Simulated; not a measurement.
## GeSi: 6 runs along one coordinate

System: GeSi (P6₃mc, 4 atoms in the cell).
Method: Kohn-Sham DFT of a periodic cell, r2SCAN, built-in PAW, no spin polarisation.

The 6 runs differ only in the geometry, by an even scaling of the cell at fixed fractional positions. The structure derives from a Materials Project entry.

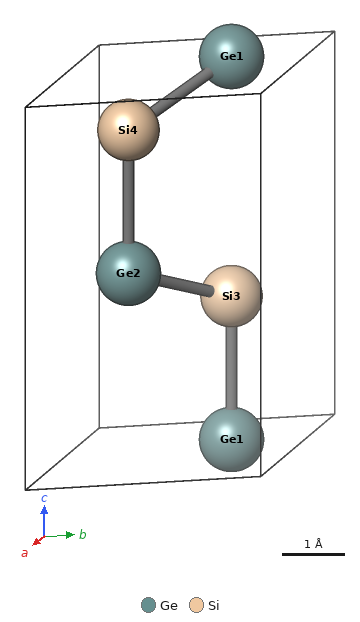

Figure 1. The structure of run 4 (ball-and-stick view of the cell of the calculation, seen slightly off an axis; atoms are numbered from 1 in the order of the input).

## Input of run 4
```yaml
crystal:
  lattice:
    - [3.9044512986, 0.0, 0.0]
    - [-1.9522256493, 3.3813540124, 0.0]
    - [0.0, 0.0, 6.450783]
  atoms:
    - { symbol: Ge, position: [0.3333333333, 0.6666666667, 0.000392] }
    - { symbol: Ge, position: [0.6666666667, 0.3333333333, 0.500392] }
    - { symbol: Si, position: [0.3333333333, 0.6666666667, 0.374607] }
    - { symbol: Si, position: [0.6666666667, 0.3333333333, 0.874607] }
hamiltonian:
  xc: r2scan
  pseudopotentials: { kind: paw }
kpoints:
  mp_grid: { grid: [8, 8, 4] }
scf:
  occupations: { method: fermi_dirac, width: 0.05 }
output:
  forces: true
  stress: true
  eigenvalues: true
```

Command:
```bash
dft run input.yaml --threads 2 --pin off --max-ram 5632MiB --backend cpu --events-out ev --progress --plain --runs-dir out
```

Lattice vectors (Å) and fractional positions of run 4:
```
   3.904451    0.000000    0.000000
  -1.952226    3.381354    0.000000
   0.000000    0.000000    6.450783
Ge  0.333333  0.666667  0.000392
Ge  0.666667  0.333333  0.500392
Si  0.333333  0.666667  0.374607
Si  0.666667  0.333333  0.874607
```

Run 3 differs from it as follows:
```diff
-    - [3.9044512986, 0.0, 0.0]
-    - [-1.9522256493, 3.3813540124, 0.0]
-    - [0.0, 0.0, 6.450783]
+    - [3.8782461379, 0.0, 0.0]
+    - [-1.9391230689, 3.3586596775, 0.0]
+    - [0.0, 0.0, 6.4074878499]
```

## Results, with one run withheld

```tsv
run	volume per atom (Å³)	free energy per atom, from the lowest run given (meV)	pressure (GPa)	gap on the mesh (eV)
1	20.014	22.89	6.03	0.56
2	20.440	9.85	3.81	0.60
3	20.866	?	?	?
4	21.291	0.00	0.03	0.66
5	21.717	2.08	−1.57	0.69
6	22.143	8.20	−3.00	0.66
```

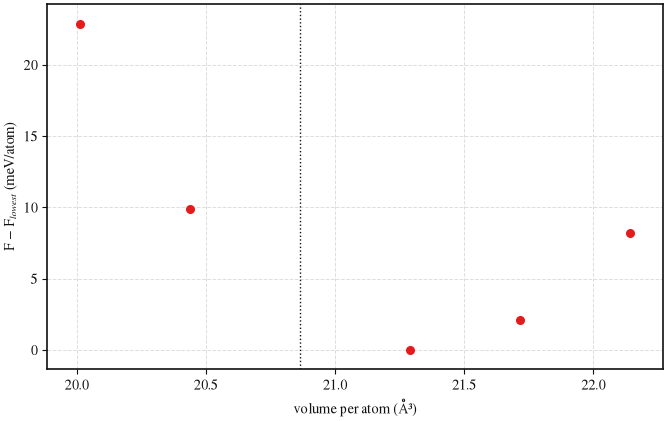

Figure 2. Free energy per atom of the runs given; the dotted line marks run 3.

Fit the runs given and predict run 3.

A cubic polynomial in V^(−2/3) (the Birch–Murnaghan form), fitted to the 5 runs given, misses them by under 0.01 meV per atom. With x = V^(−2/3) − 0.13098 Å⁻², it reads F = 0.52311 + 1251.7 x + 7.4876e+05 x² + 1.2644e+06 x³ (meV per atom). At run 3 it gives 2.41 meV per atom, and the run itself gives 2.42. The slope of the fit gives a pressure −dF/dV of 1.82 GPa there, and the run prints 1.82 GPa. The fit has its minimum at 21.300 Å³ per atom, where V d²F/dV² gives 84.4 GPa. Cell shape and fractional positions are held, so this is the stiffness under even scaling; the relaxed bulk modulus wasn't computed. The gap on the mesh lies between 0.56 eV (run 1) and 0.69 eV (run 5); run 3 has 0.63 eV. These are gaps of this functional on this mesh, which can miss the band edges; they aren't the measured gap.

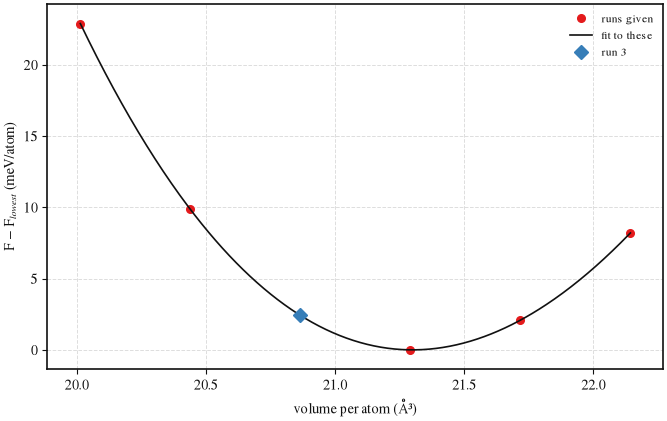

Figure 3. The fit and the withheld run.

## Output, shortened to warnings, some set-up lines, iterations and results (run 3)
```
Basis set: ecut = 500 eV, 2105 PW (Γ), exchange–correlation on 120×120×192 points (64 copies of the dense FFT grid, shifted against one another)
Symmetry: 12 space group operations
k-points: 30 of 256 (time reversal used)
Initial density: superposition of atomic densities (neutral atoms: chi_scale 0, normalization atom), corrected by the library's trained network
[...]
SCF iter   1: F=—  HF=-9883.800145 eV  |F-HF|=—  |Δ(HF+E_count)|=         —  Δρ=5.70e-3  dr2=2.55e-2  dr2_τ=1.72e-2  ethr=1.77e-3  ⟨swp⟩=6.2  Hψ=3190  notcnv=0
SCF iter   2: F=—  HF=-9883.821914 eV  |F-HF|=—  |Δ(HF+E_count)|=   2.18e-2  Δρ=2.24e-3  dr2=3.72e-3  dr2_τ=4.54e-5  ethr=7.07e-5  ⟨swp⟩=2.0  Hψ=1560  notcnv=0
SCF iter   3: F=—  HF=-9883.821245 eV  |F-HF|=—  |Δ(HF+E_count)|=   6.69e-4  Δρ=1.40e-3  dr2=1.27e-3  dr2_τ=1.03e-5  ethr=1.03e-5  ⟨swp⟩=2.1  Hψ=984  notcnv=0
SCF iter   4: F=—  HF=-9883.821102 eV  |F-HF|=—  |Δ(HF+E_count)|=   1.42e-4  Δρ=2.00e-4  dr2=2.43e-5  dr2_τ=1.71e-7  ethr=3.53e-6  ⟨swp⟩=2.0  Hψ=860  notcnv=0
SCF iter   5: F=—  HF=-9883.821105 eV  |F-HF|=—  |Δ(HF+E_count)|=   2.97e-6  Δρ=4.14e-5  dr2=1.42e-6  dr2_τ=1.31e-8  ethr=6.75e-8  ⟨swp⟩=2.0  Hψ=1173  notcnv=0
SCF iter   6: F=-9883.821105 eV  HF=-9883.821105 eV  |F-HF|=8.23e-9  |Δ(HF+E_count)|=   1.19e-7  Δρ=7.06e-6  dr2=4.84e-8  dr2_τ=4.04e-10  ethr=2.78e-10  ⟨swp⟩=3.5  Hψ=2983  …
SCF 1 converged in 6 iterations: F = -9883.821105 eV  dr2 = 4.84e-8
SCF converged after 6 iterations
Free energy (F): -9883.821105 eV
Harris-Foulkes:  -9883.821105 eV  (|F-HF|=8.23e-9)
Internal energy: -9883.821071 eV  (E = F + TS)
E sigma→0 (E₀):  -9883.821088 eV
Entropy (-TS):   -0.000034 eV (-0.008 meV/atom)
Fermi energy:    8.119978 eV
--- Per-component energies (eV) ---
  E_band       = -315.161962
  E_kinetic    = 304.442915
  E_local      = -5276.711125  (includes V_loc(G=0)·N_el)
  E_nonlocal   = 891.101844
  E_hartree    = 2324.594526
  E_xc         = -242.054869
  E_vxc        = -236.462266  (∫ρ·V_xc dr)
  E_paw        = -5108.178704  (= ΣΔE_a)
  E_vpaw       = -658.249706  (= ΣTr[D̂ρ^β])
  E_aug_tail   = 0.000034  (compensation charges beyond the density's cutoff)
  E_vtau       = 11.539075  (kinetic-family band-sum trace: ∫τ·v_τ [+ j·A + Jᵃ·Aᵃ] dr)
  E_ewald      = -2774.691296
  E_core_change = -2.324397  (= ΣΔE_core)
  E_smearing   = -0.000034  (= −TS)
  E_closure    = 0.000000  (closes the sum)
  Σ components = -9883.821105   (vs F -9883.821105, Δ=0.00e0)
--- Forces (eV/Å), atoms counted from 1 ---
  atom   1  Ge     0.00000000     0.00000000     0.02493928
  atom   2  Ge    -0.00000000    -0.00000000     0.02493928
  atom   3  Si     0.00000000     0.00000000    -0.02494039
  atom   4  Si    -0.00000000    -0.00000000    -0.02494039
  max |Σ_I F_I| component: 2.22e-6 eV/Å
--- Stress (GPa, compression-positive) ---
        1.820931       0.000000      -0.000000
        0.000000       1.820931       0.000000
       -0.000000       0.000000       1.817314
  P = ⅓ Tr σ = 1.8197 GPa (18.197 kbar)
```
